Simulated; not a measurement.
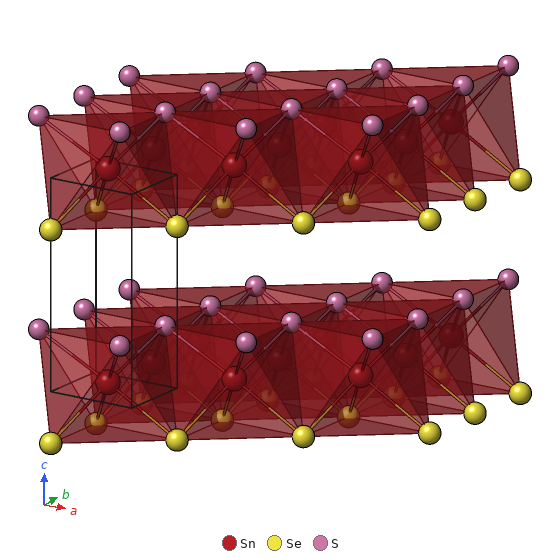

Polyhedra are drawn about Sn (bonds: S–Sn below 2.9 Å and Se–Sn below 3 Å); other atoms are plain spheres.

The compound is SnSeS (space group P3m1, No. 156), taken as the input geometry of an electronic-structure calculation (not necessarily at equilibrium).

Sharing among the drawn polyhedra:

```
site          polyhedron  corner-sharing neighbours  edge-sharing  face-sharing   bond (Å)
  Sn  SnSe3S3 octahedron                          0             6             0  2.61–2.69
```

They form layers of edge-sharing octahedra parallel to (001).

Run time: the PBEsol single point behind this (3 atoms in its input) took 12 s on one thread (processor not recorded). The program was a development build.
